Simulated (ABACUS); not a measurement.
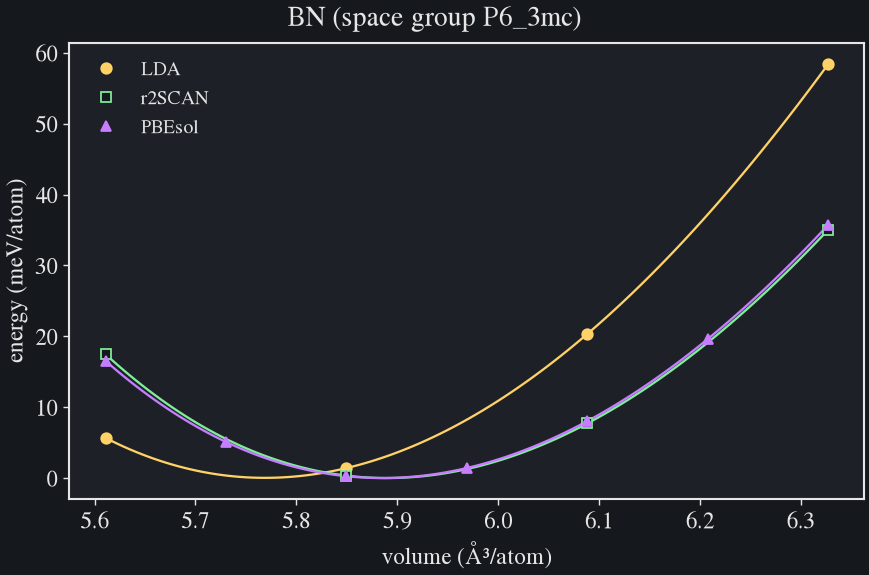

Energy against volume, with one curve for each functional, for BN (space group P6_3mc).

Settings that differ: LDA: density cutoff 4570 eV, wave cutoff 1140 eV, k mesh 10×10×5, potentials PseudoDojo-NC-SR-0.4.1-LDA-stringent; r2SCAN: density cutoff 5280 eV, wave cutoff 1320 eV, k mesh 8×8×4, potentials SG15-ONCV-1.2-PBE; PBEsol: density cutoff 4570 eV, wave cutoff 1140 eV, k mesh 12×12×6, potentials PseudoDojo-NC-SR-0.4.1-PBEsol-standard.

The fitted equilibrium volumes, smallest first, are LDA 5.769, PBEsol 5.885, r2SCAN 5.890 Å³/atom. The fitted bulk moduli, smallest first, are PBEsol 385.4, r2SCAN 390.1, LDA 399.4 GPa.

Method: DFT in plane waves or numerical atomic orbitals with pseudopotentials, no spin polarisation; energies at scaled volumes of the given cell, shape and fractions fixed, counted from the fit's minimum, third-order Birch-Murnaghan fit (ABACUS 3.10.1). All runs: no spin polarisation.

occupations Fermi–Dirac; smearing width 0.05 eV.

Note: the atomic fractions, and in a volume scan the shape, are frozen while scaling, which makes layered, chain and framework solids too stiff.

Cost: 17 of the runs behind this (ABACUS; inputs of 4 atoms) took 1.8 s to 2.4 min of wall time each (median 9.2 s), on 4 MPI ranks of AMD EPYC 9R45 (Zen 5) or Intel Xeon Platinum 8175M (Skylake/Cascade Lake). The hosts were shared with other jobs.
